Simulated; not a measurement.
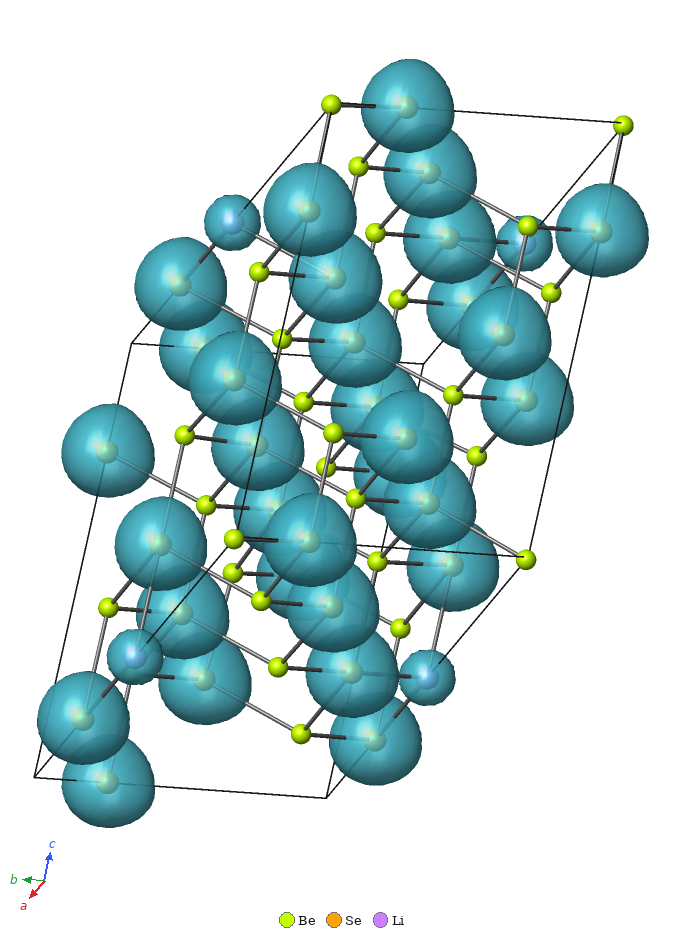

Figure. LiBe₁₆Se₁₆ (cell with a defect). Isosurface of the valence electron density at 0.8 e/Å³ (cyan), seen at an oblique angle. Sticks mark near contacts.

Spin-polarised.

All numbers below come from DFT PBEsol, scalar-relativistic, plane waves, PAW.

In a PAW calculation such maps are meaningful between the atoms, not at the nuclei.

What does this surface tell about the bonding?

Answer. At this value the density breaks into separate islands; it holds about 65 % of the electrons treated as valence (semicore included). It bridges none of the near contacts. It is pinched off along the shortest Be–Se (2.20 Å), Li–Se (2.30 Å), Be–Se (2.24 Å) and Be–Se (2.28 Å) contacts. On the grid the lowest density along these lines, outside the cores, is 0.41 e/Å³ (Be–Se, 2.20 Å), 0.25 e/Å³ (Li–Se, 2.30 Å), 0.34 e/Å³ (Be–Se, 2.24 Å) and 0.34 e/Å³ (Be–Se, 2.28 Å).

Timing: the PBEsol relaxation behind this (33 atoms in its input) needed 93 s of wall time on 4 threads of Arm Neoverse V1, with a peak memory of 2 GiB. The host was shared, so the time is rough. The program was a development build.
